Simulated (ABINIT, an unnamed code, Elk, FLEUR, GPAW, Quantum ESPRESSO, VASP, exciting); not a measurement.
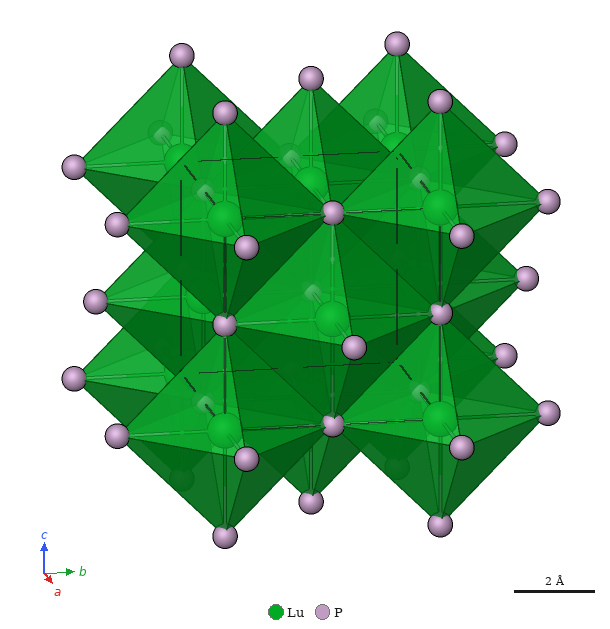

LuP, rock salt (NaCl type), space group Fm-3m (No. 225), a = 5.524 Å, b = 5.524 Å, c = 5.524 Å, α = 90.00°, β = 90.00°, γ = 90.00° (21.07 Å³/atom). Polyhedral drawing of the structure, looking slightly off an axis. The conventional unit cell is drawn as a box. A few atoms beyond the faces are included. The cell is a structure listed in the Materials Project. It needn't be the stable form of this composition.

The cell was scaled uniformly, at fixed shape and fractional positions, in eight programs or potential sets. Alike in all runs: functional PBE; k mesh 8 × 8 × 8 on the run's cell of 2 atoms; occupations fermi-dirac, width 0.05 eV; no spin polarisation; no spin-orbit coupling.

Energies from exciting (all-electron):

| volume (Å³/atom) | E − E(lowest point) (meV/atom) |
| --- | --- |
| 19.803 | 23.61 |
| 20.224 | 9.98 |
| 20.646 | 2.56 |
| 21.067 | 0.00 |
| 21.488 | 2.32 |
| 21.910 | 8.46 |
| 22.331 | 18.90 |

Q: Fit a third-order Birch-Murnaghan equation of state to these points.

A: V0 = 21.07 Å³/atom (a0 = 5.524 Å), B0 = 88.7 GPa and B0′ = 4.3. V0 lies 0.0 % above the volume of the cell as given.

The same fit in all programs:

```tsv
program	V0 (Å³/atom)	a0 (Å)	B0 (GPa)	B0′
exciting (all-electron)	21.07	5.524	88.7	4.3
Elk (all-electron)	21.09	5.526	88.9	3.9
VASP (PBE potentials, release 64 Lu, P)	?	?	?	?
FLEUR (all-electron)	21.09	5.526	88.9	3.9
ABINIT (JTH PAW PBE v2.0)	21.14	5.530	90.1	3.8
Quantum ESPRESSO (SSSP 1.3 efficiency)	21.11	5.528	89.3	3.8
unnamed-code LAPW (all-electron)	21.08	5.525	88.9	3.9
GPAW (PAW data 1.2.1)	21.14	5.530	89.2	3.9
```

Q: Estimate the row of VASP (PBE potentials, release 64 Lu, P).

A: V0 = 21.17 Å³/atom, a0 = 5.532 Å, B0 = 89.0 GPa and B0′ = 3.9. The other rows span 21.07 to 21.14 Å³/atom and 88.7 to 90.1 GPa.

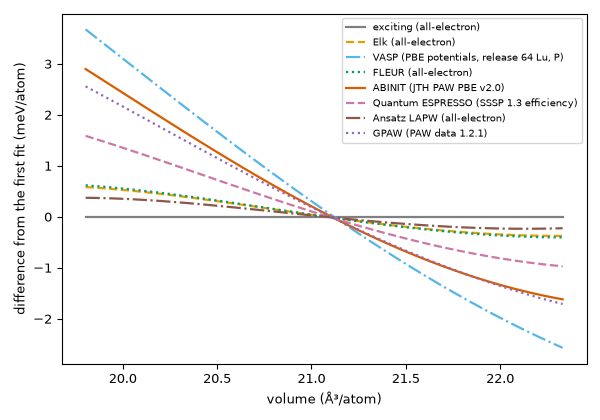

Each fitted curve, counted from its own minimum, less that of exciting (all-electron). With one functional throughout, the spread comes from potentials, basis sets and numerical settings; B0′ is uncertain by a few tenths over so narrow a range.

Notes on single rows: GPAW (PAW data 1.2.1): one-centre terms of the f shell are cut off.

Wall times with 2 atoms in the input: PBE equation of state in the unnamed code, 1.7 min on one thread. The hosts were shared, and the unnamed code was a development build. Quantum ESPRESSO was version 7.5.
